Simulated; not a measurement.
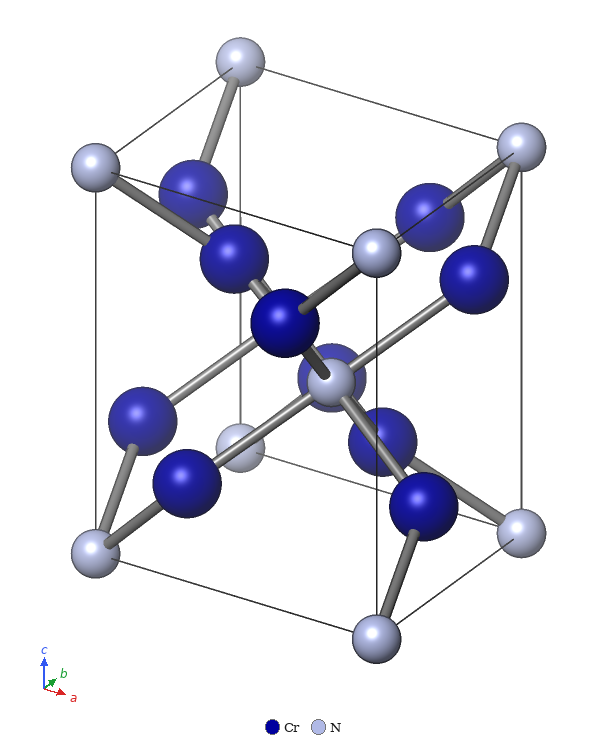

Drawn in the ball-and-stick manner and seen from a general direction. The frame is the conventional unit cell; atoms at its boundary are shown with their periodic copies.

Cell constants: a = 4.772 Å, b = 4.772 Å, c = 4.403 Å, α = 90.00°, β = 90.00°, γ = 120.00°.

Bond cut-offs: Cr–N up to 2.44 Å (cut-off distances).

The composition is Cr2N.

Which of the 230 space groups is it?

P-31m (No. 162), with Cr on 6k, N on 2d and N on 1a.

Give the coordination environment of N.

Six Cr in an octahedral arrangement at about 1.9 Å.

How many neighbours does Cr have, and of what kind?

Three N at about 1.9 Å. Some metal-metal contacts may not be counted.

Does the bonding give isolated units, chains, sheets or a framework?

The bonds build a three-dimensional framework.

Its origin is a measured structure from the Crystallography Open Database. Earlier steps of the study may have refined or changed the cell and positions. It was the input of a calculation with the program.

The PBE single point behind this (9 atoms in its input) needed 4.8 min on one thread of Intel Xeon at 2.7 GHz, with a peak memory of 1.1 GiB. The host was shared with other jobs. The program was a development build.
